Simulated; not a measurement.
GaN: geometry relaxation (part 2 of 2)

The same run, continued: GaN (Cmc2₁, 4 atoms in the cell); DFT PBEsol, scalar-relativistic, plane waves, PAW, no spin polarisation; cutoff 420 eV, 10×6×10 k-mesh, Gaussian smearing of 0.02 eV. The structure derives from an entry of the Crystallography Open Database.

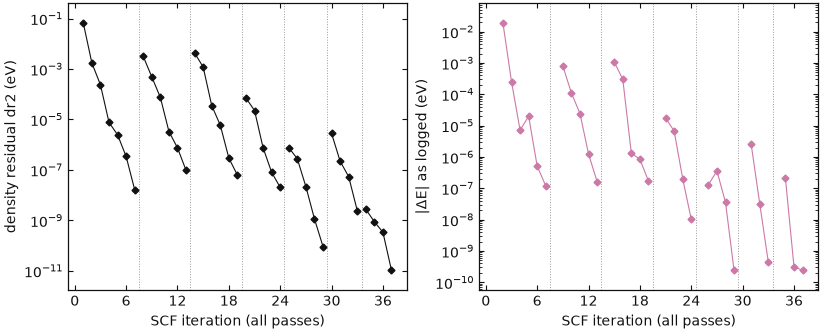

Figure 1. Convergence of the self-consistent field: density residual dr2 and size of the energy change against the SCF iteration. The dotted lines part the SCF passes of the relaxation: geometry steps, rejected trials and re-solves on a re-selected basis. The 7 passes take 4 to 7 iterations each, 37 in all.

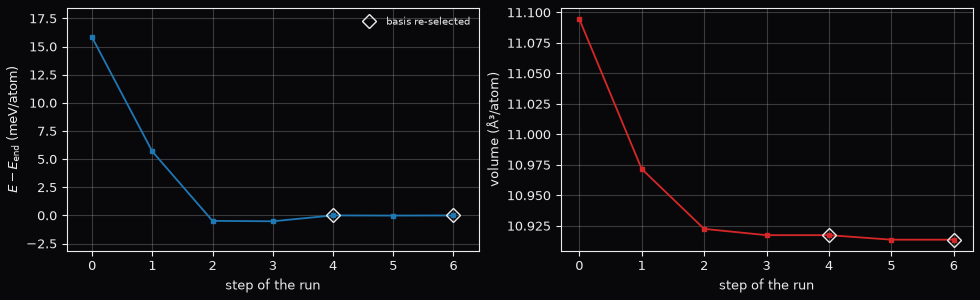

Figure 2. Progress of the relaxation, step by step (the first geometry is step 0 here and step 1 in the log).

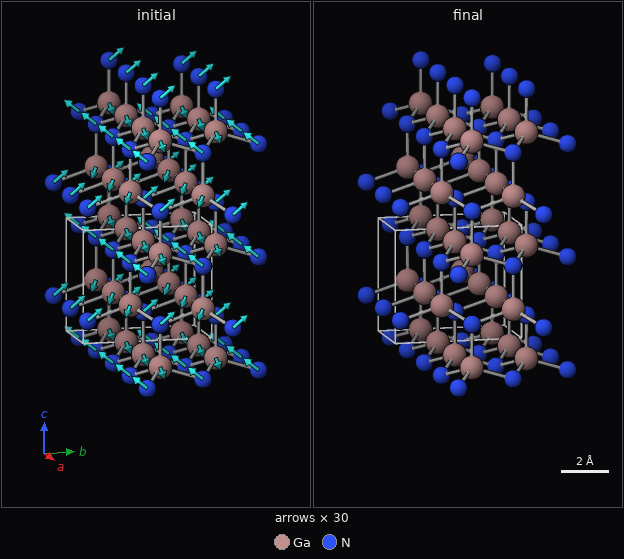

Figure 3. Before (left) and after (right) the relaxation, at one scale (ball-and-stick view of the cell 2 times as large as that of the calculation, set on its symmetry axes, repeated 3 × 1 × 2, with bonded neighbours outside it, seen slightly off an axis). The teal arrows give the displacements (without the part carried along by the change of the cell), magnified 30 times. After 4 geometry steps the energy has fallen by 15.8 meV per atom. Largest force component: 0.63 eV/Å at the start, 0.00027 eV/Å at the end. The pressure goes from 5.97 to 8.32 GPa. The largest moves relative to the cell, 0.031 Å, are those of N3 and N4. By element the largest moves are N 0.031 Å, Ga 0.021 Å. The volume changes by −1.6 %, with a stays at 3.114 Å, b 5.720 → 5.627 Å (−1.6 %), c stays at 4.983 Å. Distances before and after: Ga1–N4 2.003 → 1.932 Å, Ga1–N3 1.877 → 1.916 Å. The space group stays Cmc2_1 (No. 36). The energy change given includes the shifts at the re-selections in mid-walk, which come without any move. A last SCF at the same geometry on a re-selected plane-wave basis shifts the energy by +0.0 meV per atom. (Atoms are counted from 1 in the order of the input.)

```
basis re-selected at this cell: Δ(F+E_penalty+E_count) = +4.617e-5 eV, ΔP = -0.001 GPa vs the last step (what re-selecting the basis moved, of the pressure what is left beyond the Pulay correction that the steps carried, after the strain that the cell walked since its last selection, with what the two solves' SCF thresholds leave and, on support functions, any second-order correction that the steps lacked; it is no measure of the basis error at this ecutwfc). This SCF's stress stands 1.03e-2 GPa from its target on what of the cell is left free (relax.cell.stress_tol is 1.00e-1 GPa) and its largest allowed force component is 2.70e-4 eV/Å (relax.f_tol is 1.00e-2 eV/Å): within both
SCF converged after 4 iterations
Free energy (F): -8245.580815 eV
Harris-Foulkes:  -8245.580815 eV  (|F-HF|=3.64e-12)
Internal energy: -8245.580815 eV  (E = F + TS)
E sigma→0 (E₀):  -8245.580815 eV
Fermi energy:    11.402866 eV
--- Per-component energies (eV) ---
  E_band       = 7.329685
  E_kinetic    = 497.072132
  E_local      = -3833.745653  (includes V_loc(G=0)·N_el)
  E_nonlocal   = 951.486073
  E_hartree    = 1767.996226
  E_xc         = -256.717998
  E_vxc        = -269.469510  (∫ρ·V_xc dr)
  E_paw        = -4151.995430  (= ΣΔE_a)
  E_vpaw       = -874.005853  (= ΣTr[D̂ρ^β])
  E_aug_tail   = 0.000018  (compensation charges beyond the density's cutoff)
  E_ewald      = -3221.458336
  E_core_change = 1.782153  (= ΣΔE_core)
  E_smearing   = -0.000000  (= −TS)
  E_closure    = -0.000000  (closes the sum)
  Σ components = -8245.580815   (vs F -8245.580815, Δ=0.00e0)
--- Forces (eV/Å), atoms counted from 1 ---
  atom   1  Ga    -0.00000000     0.00026975     0.00003833
  atom   2  Ga     0.00000000     0.00026975    -0.00003833
  atom   3  N      0.00000000    -0.00027050    -0.00003084
  atom   4  N     -0.00000000    -0.00027050     0.00003084
  max |Σ_I F_I| component: 1.51e-6 eV/Å
--- Stress (GPa, compression-positive) ---
        9.419813      -0.000000       0.000000
       -0.000000      15.545651       0.000000
        0.000000       0.000000      -0.010251
  P = ⅓ Tr σ = 8.3184 GPa (83.184 kbar)
--- Band table (eV; the first three rows and the last of 124) ---
  k-point 0: bands = ["-6.1040", "-5.0196", "-3.2700", "-3.2530", "-3.2338", "-3.1917", "-3.1629", "-2.9745", "-2.9731", "-2.8534", "-2.8416", "-1.4040", "3.0106", "8.7666", "9.1926", "10.0605", "10.3248", "10.3696", "12.4361", "14.2386", "19.6959", "19.9424"]
  k-point 1: bands = ["-6.0035", "-4.9939", "-3.2607", "-3.2260", "-3.2201", "-3.1756", "-3.1435", "-2.9825", "-2.9737", "-2.8607", "-2.8504", "-1.3437", "3.1512", "8.0139", "8.9842", "9.2706", "10.2382", "10.2489", "13.1770", "14.9106", "19.0394", "19.7490"]
  k-point 2: bands = ["-5.7361", "-4.9347", "-3.2291", "-3.1902", "-3.1414", "-3.1132", "-3.0922", "-3.0026", "-2.9670", "-2.8984", "-2.8436", "-1.1856", "3.5460", "6.5029", "7.8958", "8.5044", "9.8362", "10.0257", "14.3499", "16.0687", "18.0692", "19.1031"]
  k-point 123: bands = ["-4.8605", "-4.8605", "-3.1623", "-3.1623", "-3.0844", "-3.0844", "-2.9921", "-2.9921", "-2.8703", "-2.8703", "-1.4652", "-1.4652", "3.9791", "3.9791", "6.6527", "6.6527", "8.7584", "8.7584", "16.1134", "16.1134", "18.3423", "18.3423"]
--- Relaxed structure (5 steps of the walk, 5 accepted, 2 SCFs on fresh bases) ---
  F+E_penalty+E_count = -8245.58081457 eV   max|allowed force component| = 2.701e-4 eV/Å   (the final SCF, on the basis selected at the relaxed cell)
  cell:  # Å, volume = 43.6547 Å³
    - [3.1138126617, 6.043866661873577e-27, 2.7219155646290812e-11]
    - [9.495163654754286e-27, 4.9833864624, 2.0307848539719406e-17]
    - [1.5569063308254079, 1.1654590430210538e-17, 2.813289262175794]
  atoms:
    - { symbol: Ga, position: [0.3346705952822434, 0.004710512542990608, 0.3306588094355133] }
    - { symbol: Ga, position: [0.6653294047177569, 0.5047105125429908, 0.6693411905644865] }
    - { symbol: N, position: [0.3375875524438962, 0.6202894874570093, 0.32482489511220775] }
    - { symbol: N, position: [0.662412447556104, 0.12028948745700942, 0.6751751048877921] }
```

Trajectory as extended XYZ (Å, eV, eV/Å), 7 frames, from step=1 to step=7
```
4
Lattice="3.1138 0.0000 0.0000 0.0000 4.9834 0.0000 1.5569 0.0000 2.8599" Properties=species:S:1:pos:R:3:forces:R:3 step=1 energy=-8245.51752 pressure_GPa=5.97
Ga    1.5569    0.0040    0.9533    0.0000   0.6284  -0.4087
Ga    3.1138    2.4957    1.9066    0.0000   0.6284   0.4087
N     1.5569    3.1106    0.9533    0.0000  -0.6284  -0.4952
N     3.1138    0.6189    1.9066    0.0000  -0.6284   0.4952
4
Lattice="3.1138 0.0000 0.0000 0.0000 4.9834 0.0000 1.5569 0.0000 2.8282" Properties=species:S:1:pos:R:3:forces:R:3 step=2 energy=-8245.55808 pressure_GPa=7.86
Ga    1.5569    0.0088    0.9475    0.0000   0.4339  -0.3182
Ga    3.1138    2.5005    1.8808    0.0000   0.4339   0.3182
N     1.5569    3.1058    0.9304    0.0000  -0.4339  -0.3364
N     3.1138    0.6141    1.8979    0.0000  -0.4339   0.3364
4
Lattice="3.1138 0.0000 0.0000 0.0000 4.9834 0.0000 1.5569 0.0000 2.8156" Properties=species:S:1:pos:R:3:forces:R:3 step=3 energy=-8245.58274 pressure_GPa=8.18
Ga    1.5569    0.0237    0.9330    0.0000  -0.0001   0.0090
Ga    3.1138    2.5154    1.8826    0.0000  -0.0001  -0.0090
N     1.5569    3.0910    0.9109    0.0000   0.0002   0.0265
N     3.1138    0.5993    1.9047    0.0000   0.0002  -0.0265
4
Lattice="3.1138 0.0000 0.0000 0.0000 4.9834 0.0000 1.5569 0.0000 2.8142" Properties=species:S:1:pos:R:3:forces:R:3 step=4 energy=-8245.58289 pressure_GPa=8.30
Ga    1.5569    0.0236    0.9304    0.0000  -0.0002   0.0002
Ga    3.1138    2.5153    1.8839    0.0000  -0.0002  -0.0002
N     1.5569    3.0911    0.9141    0.0000   0.0002  -0.0007
N     3.1138    0.5994    1.9001    0.0000   0.0002   0.0007
4
Lattice="3.1138 0.0000 0.0000 0.0000 4.9834 0.0000 1.5569 0.0000 2.8142" Properties=species:S:1:pos:R:3:forces:R:3 step=5 energy=-8245.58080 pressure_GPa=8.24
Ga    1.5569    0.0236    0.9304    0.0000   0.0001  -0.0001
Ga    3.1138    2.5153    1.8839    0.0000   0.0001   0.0001
N     1.5569    3.0911    0.9141    0.0000  -0.0001  -0.0010
N     3.1138    0.5994    1.9001    0.0000  -0.0001   0.0010
4
Lattice="3.1138 0.0000 0.0000 0.0000 4.9834 0.0000 1.5569 0.0000 2.8133" Properties=species:S:1:pos:R:3:forces:R:3 step=6 energy=-8245.58086 pressure_GPa=8.32
Ga    1.5569    0.0235    0.9302    0.0000   0.0003   0.0000
Ga    3.1138    2.5152    1.8830    0.0000   0.0003   0.0000
N     1.5569    3.0911    0.9138    0.0000  -0.0003   0.0000
N     3.1138    0.5994    1.8995    0.0000  -0.0003   0.0000
4
Lattice="3.1138 0.0000 0.0000 0.0000 4.9834 0.0000 1.5569 0.0000 2.8133" Properties=species:S:1:pos:R:3:forces:R:3 step=7 energy=-8245.58081 pressure_GPa=8.32
Ga    1.5569    0.0235    0.9302    0.0000   0.0003   0.0000
Ga    3.1138    2.5152    1.8830    0.0000   0.0003   0.0000
N     1.5569    3.0911    0.9138    0.0000  -0.0003   0.0000
N     3.1138    0.5994    1.8995    0.0000  -0.0003   0.0000
```

The run was set up as follows.

The input
```yaml
crystal:
  lattice:
    - [3.1138126617, 0.0, 0.0]
    - [0.0, 4.9833864624, 0.0]
    - [1.5569063308, 0.0, 2.8599449147]
  atoms:
    - { symbol: Ga, position: [0.3333333333, 0.000805893, 0.3333333333] }
    - { symbol: Ga, position: [0.6666666667, 0.500805893, 0.6666666667] }
    - { symbol: "N", position: [0.3333333333, 0.624194107, 0.3333333333] }
    - { symbol: "N", position: [0.6666666667, 0.124194107, 0.6666666667] }
basis:
  ecutwfc: 420
kpoints:
  mp_grid: { grid: [10, 6, 10] }
hamiltonian:
  xc: pbesol
scf:
  occupations: { method: gaussian, width: 0.02 }
output:
  forces: true
  stress: true
  eigenvalues: true
relax:
  adjacent_minimum: "off"
  f_tol: 0.01
  max_steps: 50
  cell: { fix: [a, b, gamma], stress_tol: 0.1 }
```

Run as:
```bash
dft run input.yaml --threads 4 --pin off --max-ram 10240MiB --backend cpu --events-out ev --progress --plain --runs-dir out
```

Results in brief

| quantity | value |
| --- | --- |
| outcome | converged |
| space group (tolerance 0.01 Å) | Cmc2₁ (36) |
| electrons treated | 36 |
| free energy | −8245.5808 eV |
| Fermi energy | 11.403 eV |
| gap on the k-point mesh | 2.07 eV |
| pressure | 8.32 GPa |
| final volume | 43.65 Å³ |
| largest force (length of the vector) at the end | under 0.001 eV/Å |
| final cell | a = 3.114 Å, b = 4.983 Å, c = 3.215 Å, α = 90.00°, β = 61.04°, γ = 90.00° |
| hardware | 4 threads of Intel Xeon @ 2.50GHz (Skylake/Cascade Lake), 192 GiB of memory available, shared host |
| wall time | 23 s (CPU time 86 s) |
| peak memory | 0.55 GiB |
